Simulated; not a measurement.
# Al₂₄RuN₂₄O₄: single-point calculation (part 2 of 3)

Continued. System: Al₂₄RuN₂₄O₄ (slab, 53 atoms in the cell). Method: DFT PBE+D3(BJ), scalar-relativistic, plane waves, PAW, no spin polarisation; cutoff 420 eV, 3×2×1 k-mesh, Gaussian smearing of 0.05 eV. The structure derives from an entry of the Crystallography Open Database. It belongs to a series of runs on one base structure; here: the whole at its places in the relaxed adsorbed structure.

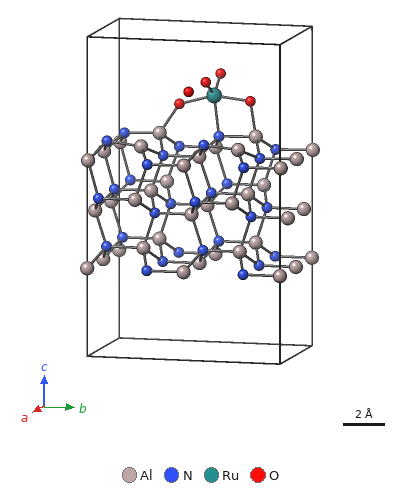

*The structure (ball-and-stick view of the cell of the calculation, with the vacuum cut short, seen slightly off an axis). An atom can appear more than once, as a periodic image.*

The program's output, continued
```
SCF iter   1: F=—  HF=-30318.796218 eV  |F-HF|=—  |Δ(HF+E_count)|=         —  Δρ=9.51e-3  dr2=2.97e0  ethr=1.77e-3  p=-0.682 e·Å  D=-7.59e-2 V/Å  ΔV_dip=1.99 eV  dr2_dipole=1.84e-1  V_vac-E_F(+/−)=6.06/4.07 eV  ⟨swp⟩=7.2  Hψ=3449  notcnv=0  defer=148
efield: sawtooth ramp at fractional position 0.9588 (placed from the atoms, in the widest stretch of the axis that holds none; the zero of the levels goes with the place), width 0.0400; the density the first Hamiltonian is built on has a dipole p = -0.682 e·Å; the dipole correction subtracts the counter field D = -7.59e-2 V/Å, which shifts the + side's vacuum level by +1.99 eV against the − side's; the planar-averaged density in the ramp window peaks in size at 4.3e-6 e/Å³
preconditioner: auto → Resta (q_TF=auto, 1.972 Å⁻¹)  ε∞=2.4  [insulator: Δε(μ)=0.607 eV  Ē_g=11.614 eV  σ=0.050 eV  W_gap=1.00  n_scr=200 (ndim 8)  ℏωp=13.8 eV  f_vac=0.590  D(μ)=0.00/eV (n_scr^D=0)  ε∞_Penn≈2.4  vacuum switching on, ρ_ref=9.8e-3 e/Å³]
SCF iter   2: F=—  HF=-30321.886526 eV  |F-HF|=—  |Δ(HF+E_count)|=    3.09e0  Δρ=4.18e-2  dr2=1.06e2  ethr=1.28e-3  p=-0.288 e·Å  D=-3.21e-2 V/Å  ΔV_dip=0.84 eV  dr2_dipole=2.45e1  V_vac-E_F(+/−)=5.91/5.07 eV  ⟨swp⟩=3.2  Hψ=1271  notcnv=0  defer=178  recentre
preconditioner: auto → LDOS  [insulator: Δε(μ)=0.068 eV  Ē_g=11.709 eV  σ=0.050 eV  W_gap=0.55  n_scr=200 (ndim 8)  ℏωp=13.8 eV  f_vac=0.591  D(μ)=28.17/eV (n_scr^D=160)  ε∞_Penn≈2.4  β→1.0]
SCF iter   3: F=—  HF=-30318.732300 eV  |F-HF|=—  |Δ(HF+E_count)|=    3.15e0  Δρ=6.86e-3  dr2=2.28e0  ethr=1.28e-3  p=-0.755 e·Å  D=-8.40e-2 V/Å  ΔV_dip=2.20 eV  dr2_dipole=3.38e-1  V_vac-E_F(+/−)=6.27/4.06 eV  ⟨swp⟩=3.0  Hψ=1273  notcnv=0  defer=163
SCF iter   4: F=—  HF=-30318.582825 eV  |F-HF|=—  |Δ(HF+E_count)|=   1.49e-1  Δρ=5.38e-3  dr2=1.54e0  ethr=9.82e-4  p=-0.741 e·Å  D=-8.24e-2 V/Å  ΔV_dip=2.16 eV  dr2_dipole=3.30e-1  V_vac-E_F(+/−)=6.34/4.18 eV  ⟨swp⟩=2.0  Hψ=796  notcnv=0  defer=177
SCF iter   5: F=—  HF=-30318.457952 eV  |F-HF|=—  |Δ(HF+E_count)|=   1.25e-1  Δρ=3.44e-3  dr2=7.25e-1  ethr=6.63e-4  p=-0.689 e·Å  D=-7.67e-2 V/Å  ΔV_dip=2.01 eV  dr2_dipole=2.26e-1  V_vac-E_F(+/−)=6.38/4.37 eV  ⟨swp⟩=2.0  Hψ=517  notcnv=0  defer=178
SCF iter   6: F=—  HF=-30318.405659 eV  |F-HF|=—  |Δ(HF+E_count)|=   5.23e-2  Δρ=4.84e-3  dr2=7.25e-1  ethr=3.12e-4  p=-0.606 e·Å  D=-6.75e-2 V/Å  ΔV_dip=1.77 eV  dr2_dipole=1.32e-2  V_vac-E_F(+/−)=6.37/4.60 eV  ⟨swp⟩=1.2  Hψ=782  notcnv=0  defer=183
SCF iter   7: F=—  HF=-30318.391554 eV  |F-HF|=—  |Δ(HF+E_count)|=   1.41e-2  Δρ=1.83e-3  dr2=2.23e-1  ethr=3.12e-4  p=-0.611 e·Å  D=-6.80e-2 V/Å  ΔV_dip=1.78 eV  dr2_dipole=7.95e-2  V_vac-E_F(+/−)=6.40/4.62 eV  ⟨swp⟩=1.0  Hψ=493  notcnv=0  defer=183
SCF iter   8: F=—  HF=-30318.409237 eV  |F-HF|=—  |Δ(HF+E_count)|=   1.77e-2  Δρ=9.76e-3  dr2=3.16e0  ethr=9.59e-5  p=-0.563 e·Å  D=-6.27e-2 V/Å  ΔV_dip=1.65 eV  dr2_dipole=2.49e-2  V_vac-E_F(+/−)=6.37/4.73 eV  ⟨swp⟩=1.8  Hψ=496  notcnv=0  defer=183  recentre
SCF iter   9: F=—  HF=-30318.379978 eV  |F-HF|=—  |Δ(HF+E_count)|=   2.93e-2  Δρ=3.12e-3  dr2=2.73e-1  ethr=9.59e-5  p=-0.553 e·Å  D=-6.15e-2 V/Å  ΔV_dip=1.62 eV  dr2_dipole=1.03e-2  V_vac-E_F(+/−)=6.39/4.78 eV  ⟨swp⟩=1.0  Hψ=780  notcnv=0  defer=183
SCF iter  10: F=—  HF=-30318.366049 eV  |F-HF|=—  |Δ(HF+E_count)|=   1.39e-2  Δρ=4.31e-3  dr2=5.90e-1  ethr=9.59e-5  p=-0.511 e·Å  D=-5.69e-2 V/Å  ΔV_dip=1.49 eV  dr2_dipole=8.96e-3  V_vac-E_F(+/−)=6.40/4.91 eV  ⟨swp⟩=1.0  Hψ=493  notcnv=0  defer=183
SCF iter  11: F=—  HF=-30318.357774 eV  |F-HF|=—  |Δ(HF+E_count)|=   8.28e-3  Δρ=7.76e-4  dr2=1.19e-2  ethr=9.59e-5  p=-0.509 e·Å  D=-5.67e-2 V/Å  ΔV_dip=1.49 eV  dr2_dipole=4.16e-5  V_vac-E_F(+/−)=6.40/4.91 eV  ⟨swp⟩=1.0  Hψ=493  notcnv=0  defer=183
SCF iter  12: F=—  HF=-30318.360023 eV  |F-HF|=—  |Δ(HF+E_count)|=   2.25e-3  Δρ=1.55e-3  dr2=8.66e-2  ethr=5.13e-6  p=-0.506 e·Å  D=-5.63e-2 V/Å  ΔV_dip=1.48 eV  dr2_dipole=7.67e-3  V_vac-E_F(+/−)=6.39/4.91 eV  ⟨swp⟩=2.5  Hψ=906  notcnv=0  defer=183
SCF iter  13: F=—  HF=-30318.359897 eV  |F-HF|=—  |Δ(HF+E_count)|=   1.27e-4  Δρ=7.39e-4  dr2=2.78e-2  ethr=5.13e-6  p=-0.521 e·Å  D=-5.79e-2 V/Å  ΔV_dip=1.52 eV  dr2_dipole=6.35e-3  V_vac-E_F(+/−)=6.40/4.88 eV  ⟨swp⟩=3.0  Hψ=873  notcnv=0  defer=176
SCF iter  14: F=—  HF=-30318.360755 eV  |F-HF|=—  |Δ(HF+E_count)|=   8.59e-4  Δρ=1.33e-3  dr2=1.22e-1  ethr=5.13e-6  p=-0.497 e·Å  D=-5.53e-2 V/Å  ΔV_dip=1.45 eV  dr2_dipole=4.28e-2  V_vac-E_F(+/−)=6.38/4.92 eV  ⟨swp⟩=2.0  Hψ=570  notcnv=0  defer=176  recentre
SCF iter  15: F=—  HF=-30318.359136 eV  |F-HF|=—  |Δ(HF+E_count)|=   1.62e-3  Δρ=3.84e-4  dr2=8.61e-3  ethr=5.13e-6  p=-0.515 e·Å  D=-5.73e-2 V/Å  ΔV_dip=1.51 eV  dr2_dipole=2.43e-3  V_vac-E_F(+/−)=6.40/4.89 eV  ⟨swp⟩=2.0  Hψ=504  notcnv=0  defer=176
SCF iter  16: F=—  HF=-30318.359029 eV  |F-HF|=—  |Δ(HF+E_count)|=   1.07e-4  Δρ=1.31e-4  dr2=7.48e-4  ethr=3.71e-6  p=-0.510 e·Å  D=-5.67e-2 V/Å  ΔV_dip=1.49 eV  dr2_dipole=1.22e-4  V_vac-E_F(+/−)=6.39/4.90 eV  ⟨swp⟩=1.0  Hψ=500  notcnv=0  defer=176
SCF iter  17: F=—  HF=-30318.359077 eV  |F-HF|=—  |Δ(HF+E_count)|=   4.72e-5  Δρ=5.15e-5  dr2=6.77e-5  ethr=3.22e-7  p=-0.508 e·Å  D=-5.66e-2 V/Å  ΔV_dip=1.48 eV  dr2_dipole=5.24e-6  V_vac-E_F(+/−)=6.39/4.91 eV  ⟨swp⟩=2.0  Hψ=505  notcnv=0  defer=176
SCF iter  18: F=—  HF=-30318.357401 eV  |F-HF|=—  |Δ(HF+E_count)|=   1.68e-3  Δρ=2.43e-5  dr2=1.02e-5  ethr=2.92e-8  p=-0.508 e·Å  D=-5.65e-2 V/Å  ΔV_dip=1.48 eV  dr2_dipole=3.62e-8  V_vac-E_F(+/−)=6.39/4.91 eV  ⟨swp⟩=2.2  Hψ=954  notcnv=0  defer=176
SCF iter  19: F=—  HF=-30318.357413 eV  |F-HF|=—  |Δ(HF+E_count)|=   1.28e-5  Δρ=1.68e-5  dr2=1.40e-5  ethr=4.38e-9  p=-0.508 e·Å  D=-5.65e-2 V/Å  ΔV_dip=1.48 eV  dr2_dipole=3.66e-6  V_vac-E_F(+/−)=6.39/4.91 eV  ⟨swp⟩=2.0  Hψ=907  notcnv=0  defer=176
SCF iter  20: F=—  HF=-30318.357417 eV  |F-HF|=—  |Δ(HF+E_count)|=   3.58e-6  Δρ=1.27e-5  dr2=9.75e-6  ethr=4.38e-9  p=-0.508 e·Å  D=-5.65e-2 V/Å  ΔV_dip=1.48 eV  dr2_dipole=3.29e-6  V_vac-E_F(+/−)=6.39/4.91 eV  ⟨swp⟩=1.5  Hψ=603  notcnv=0  defer=176
SCF iter  21: F=—  HF=-30318.357417 eV  |F-HF|=—  |Δ(HF+E_count)|=   2.22e-7  Δρ=3.23e-6  dr2=3.43e-7  ethr=4.20e-9  p=-0.508 e·Å  D=-5.65e-2 V/Å  ΔV_dip=1.48 eV  dr2_dipole=2.15e-8  V_vac-E_F(+/−)=6.39/4.91 eV  ⟨swp⟩=1.0  Hψ=500  notcnv=0  defer=176
SCF iter  22: F=—  HF=-30318.357418 eV  |F-HF|=—  |Δ(HF+E_count)|=   4.35e-7  Δρ=1.66e-6  dr2=1.01e-7  ethr=1.48e-10  p=-0.508 e·Å  D=-5.65e-2 V/Å  ΔV_dip=1.48 eV  dr2_dipole=3.85e-10  V_vac-E_F(+/−)=6.39/4.91 eV  ⟨swp⟩=2.0  Hψ=927  notcnv=0  defer=176
SCF iter  23: F=-30318.357418 eV  HF=-30318.357418 eV  |F-HF|=2.10e-7  |Δ(HF+E_count)|=   2.11e-7  Δρ=1.28e-6  dr2=5.19e-8  ethr=4.31e-11  p=-0.508 e·Å  D=-5.65e-2 V/Å  ΔV_dip=1.48 eV  dr2_dipole=5.37e-11  V_vac-E_F(+/−)=6.39/4.91 eV  ⟨swp⟩=31.0  Hψ=5656  notcnv=0
SCF 1 converged in 23 iterations: F = -30318.357418 eV  dr2 = 5.19e-8
  greatest PAW one-centre occupation: 0.997 electrons in one spin orbital (limit 2), on the Ru atom at site 48 (counted from 0), in its partial waves of l = 0
SCF converged after 23 iterations
Free energy (F): -30318.357418 eV
Harris-Foulkes:  -30318.357418 eV  (|F-HF|=2.10e-7)
Internal energy: -30318.347478 eV  (E = F + TS)
E sigma→0 (E₀):  -30318.352448 eV
Entropy (-TS):   -0.009940 eV (-0.188 meV/atom)
Fermi energy:    -1.101685 eV
Dipole field:    D = -0.056518 V/Å  (p = -0.507864 e·Å, saw-weighted, corrected)
Work function:   Φ+ = 6.3894 eV   Φ− = 4.9053 eV
Levels:          The Fermi level and band energies are counted from a zero that moves with the ramp; work functions are not
--- Per-component energies (eV) ---
  E_band       = -2002.509775
  E_kinetic    = 4987.730925
  E_local      = -146321.625668  (includes V_loc(G=0)·N_el)
  E_nonlocal   = 1863.770752
  E_hartree    = 70781.388355
  E_xc         = -2907.492431
  E_vxc        = -3176.205526  (∫ρ·V_xc dr)
  E_paw        = -18368.260572  (= ΣΔE_a)
  E_vpaw       = -911.951639  (= ΣTr[D̂ρ^β])
  E_aug_tail   = 0.011588  (compensation charges beyond the density's cutoff)
  E_efield     = 0.014352  (sawtooth field / dipole correction)
  E_vefield    = -7.019630  (∫n·V_field dr)
  E_ewald      = 59656.478275
  E_disp       = -10.363055  (pairwise vdW)
  E_smearing   = -0.009940  (= −TS)
  E_closure    = -0.000000  (closes the sum)
  Σ components = -30318.357418   (vs F -30318.357418, Δ=0.00e0)
--- Forces (eV/Å), atoms counted from 1 ---
  atom   1  Al    -0.00431562    -1.79098229     1.89302475
  atom   2  Al    -0.01411211    -1.80482035     1.86979060
  atom   3  Al     0.00431581    -1.79097668     1.89310899
  atom   4  Al     0.01411203    -1.80483628     1.86982624
  atom   5  N      0.00282564     0.83672417     0.29228923
  atom   6  N      0.00436128     0.79522931     0.31498917
  atom   7  N     -0.00282373     0.83674273     0.29227168
  atom   8  N     -0.00435589     0.79518495     0.31498402
  atom   9  Al     0.00007134     1.00959509    -1.53979732
  atom  10  Al    -0.00003179     1.03001537    -1.54954332
  atom  11  Al    -0.00005634     1.01164882    -1.54962462
  atom  12  Al     0.00007719     1.02690010    -1.55458683
  atom  13  N      0.00000481     0.32098947    -1.39679599
  atom  14  N     -0.00011002     0.31494689    -1.27023373
  atom  15  N      0.00000842     0.31825144    -1.41320766
  atom  16  N      0.00012628     0.31188538    -1.32775171
  atom  17  Al     0.00085885    -0.36024835     0.39716551
  atom  18  Al    -0.00097983    -0.33415943     0.28138277
  atom  19  Al    -0.00058762    -0.36216595     0.37693943
  atom  20  Al     0.00146544    -0.41841960     0.21780551
  atom  21  N      0.00028634     0.01753371     0.39986862
  atom  22  N      0.00103247    -0.07275859     0.55906730
  atom  23  N      0.00030314     0.07494071     0.29374832
  atom  24  N      0.00008829     0.04156785     0.33749260
  atom  25  Al    -0.00207578    -0.00030350     0.00513713
  atom  26  Al    -0.00197112    -0.00295364    -0.00224415
  atom  27  Al     0.00156187     0.00209514     0.00529143
  atom  28  Al     0.00105791    -0.00479246     0.00145902
  atom  29  N     -0.00060633    -0.00297664    -0.00292488
  atom  30  N      0.00108526     0.00628899     0.00037869
  atom  31  N      0.00035978    -0.00395776    -0.00216751
  atom  32  N     -0.00150443     0.00442123    -0.00211173
  atom  33  Al    -0.00229887     0.01463035    -0.00297093
  atom  34  Al    -0.00565273    -0.00561977     0.00316068
  atom  35  Al     0.00261321     0.00413157    -0.00223241
  atom  36  Al     0.00561903    -0.00222988     0.00088890
  atom  37  N      0.00215673    -0.00630823    -0.00127582
  atom  38  N      0.00196827     0.00195468    -0.00303080
  atom  39  N     -0.00246169    -0.00714451    -0.00002520
  atom  40  N     -0.00228287     0.00375241    -0.00480481
  atom  41  Al    -0.00107220     0.00393920    -0.00025193
  atom  42  Al     0.00278484    -0.00094585    -0.00327212
  atom  43  Al     0.00094134     0.00494841     0.00043505
  atom  44  Al    -0.00344775    -0.00853433     0.00149582
  atom  45  N      0.00128260    -0.00326388     0.00428083
  atom  46  N     -0.00015789     0.00114031     0.00617257
  atom  47  N     -0.00145333    -0.00198497     0.00109701
  atom  48  N      0.00260891     0.00797247    -0.00227501
  atom  49  Ru     0.00037063    -0.01455361    -0.00207070
  atom  50  O     -0.00481448     0.00176965     0.00093462
  atom  51  O     -0.00039928     0.00274524    -0.00064058
  atom  52  O      0.00222002     0.00270636    -0.00083725
  atom  53  O      0.00099658     0.00059134     0.00027454
  max |Σ_I F_I| component: 3.07e-4 eV/Å
--- Band table (eV) ---
  k-point 0: bands = ["-77.3443", "-47.6886", "-47.1722", "-47.1327", "-19.8349", "-19.6179", "-19.4518", "-19.0498", "-16.6560", "-16.0209", "-15.9479", "-15.8076", "-15.3539", "-15.2104", "-15.1784", "-15.0981", "-15.0469", "-14.9827", "-14.8242", "-14.7629", "-14.5265", "-14.4823", "-14.4729", "-14.3294", "-14.1920", "-13.9141", "-13.7565", "-13.6706", "-13.3963", "-13.3538", "-13.1519", "-13.0846", "-8.3092", "-7.7262", "-7.6818", "-7.6577", "-7.5806", "-7.3113", "-7.1484", "-7.0165",
      "-6.9397", "-6.9359", "-6.8590", "-6.7879", "-6.7179", "-6.6722", "-6.5808", "-6.4699", "-6.3441", "-6.1704", "-6.0169", "-5.9919", "-5.8370", "-5.4944", "-5.4420", "-5.4178", "-5.3108", "-5.2382", "-5.2220", "-5.1348", "-5.0869", "-4.9333", "-4.8732", "-4.7864", "-4.6596", "-4.6526", "-4.6435", "-4.4475", "-4.2862", "-4.2383", "-3.9838", "-3.8989", "-3.7202", "-3.6621", "-3.6231", "-3.5200", "-3.5160", "-3.4744", "-3.3817", "-3.3186",
      "-3.2843", "-3.2742", "-3.2604", "-3.2219", "-3.1926", "-3.1220", "-3.0798", "-3.0794", "-2.9705", "-2.9473", "-2.8216", "-2.7900", "-2.7820", "-2.7660", "-2.7240", "-2.6999", "-2.6978", "-2.6642", "-2.5842", "-2.5736", "-2.4286", "-2.4078", "-2.2456", "-2.2408", "-2.1328", "-1.8447", "-1.6278", "-1.6274", "-1.5070", "-1.4588", "-1.4462", "-1.3790", "-1.2971", "-1.2231", "-1.1901", "-1.1430", "-1.0639", "-0.8364", "0.3556", "0.4981",
      "0.6442", "1.1833", "1.8057", "1.8279", "2.1467", "2.3402", "2.6047", "3.5793", "3.6805", "3.7082", "3.9130", "4.0487", "4.1781", "4.2206", "4.2632", "4.3471", "4.4042", "4.4382", "4.5257", "4.5756", "4.6144", "4.7177", "4.8419", "4.8944", "5.0189", "5.1903", "5.2210", "5.2841", "5.3355", "5.3891", "5.4596", "5.5434", "5.6464", "5.6583", "5.9760", "6.0720", "6.1028", "6.2073", "6.3536", "6.4114",
      "6.5081", "6.5369", "6.5456", "6.6545", "6.6871", "6.8716", "6.8753", "7.0064", "7.0803"]
  k-point 1: bands = ["-77.3443", "-47.6886", "-47.1722", "-47.1327", "-19.8349", "-19.6176", "-19.4518", "-19.0503", "-16.4888", "-16.3830", "-15.9117", "-15.7791", "-15.2317", "-15.1295", "-15.0990", "-15.0654", "-15.0177", "-14.9788", "-14.8887", "-14.7664", "-14.7220", "-14.4294", "-14.3918", "-14.3902", "-14.2238", "-13.8398", "-13.8009", "-13.5709", "-13.5397", "-13.3562", "-13.1218", "-13.1160", "-8.3256", "-7.7283", "-7.6737", "-7.6558", "-7.5290", "-7.0560", "-7.0370", "-7.0021",
      "-6.9663", "-6.9139", "-6.8780", "-6.6133", "-6.5871", "-6.5760", "-6.5550", "-6.5134", "-6.4386", "-6.2146", "-6.1599", "-6.1291", "-5.9192", "-5.8767", "-5.8657", "-5.7615", "-5.7217", "-5.6061", "-5.2067", "-4.9520", "-4.7458", "-4.6258", "-4.6250", "-4.5033", "-4.4202", "-4.3837", "-4.2834", "-4.1901", "-4.1721", "-4.0890", "-4.0796", "-4.0612", "-4.0340", "-3.8880", "-3.8836", "-3.6378", "-3.5926", "-3.5348", "-3.4828", "-3.3246",
      "-3.3044", "-3.2609", "-3.2215", "-3.1936", "-3.1118", "-3.1117", "-2.9723", "-2.9281", "-2.8944", "-2.8161", "-2.7973", "-2.7545", "-2.7458", "-2.7377", "-2.7125", "-2.7078", "-2.6808", "-2.6239", "-2.6195", "-2.4964", "-2.4389", "-2.3860", "-2.3385", "-2.2602", "-2.2185", "-2.1280", "-1.6668", "-1.6491", "-1.5766", "-1.4755", "-1.3782", "-1.2842", "-1.2790", "-1.2628", "-1.2602", "-1.2499", "-1.0197", "-0.8378", "0.4429", "0.6785",
      "0.6815", "1.1775", "1.6448", "1.6648", "2.2804", "2.3845", "2.5106", "3.4669", "3.7385", "3.8074", "3.8194", "3.9671", "3.9911", "4.0122", "4.0855", "4.2046", "4.2487", "4.3385", "4.4315", "4.5741", "4.6664", "4.9109", "5.0188", "5.0825", "5.0958", "5.1068", "5.2051", "5.3044", "5.3384", "5.4319", "5.4662", "5.7170", "5.7425", "5.8382", "5.8612", "5.9565", "6.0456", "6.1725", "6.3815", "6.5059",
      "6.5543", "6.6012", "6.6523", "6.7923", "6.8143", "6.9899", "7.0164", "7.2563", "7.3398"]
```

Cost: the PBE+D3(BJ) single point behind this (53 atoms in its input) needed 75 s (wall time) on 4 threads of Arm Neoverse V2, with a peak memory of 4.2 GiB. The command was `dft run input.yaml --threads 4 --pin off --max-ram 10240MiB --backend cpu --events-out ev --progress --plain --runs-dir out`. The host was shared with other jobs. The program was a development build.
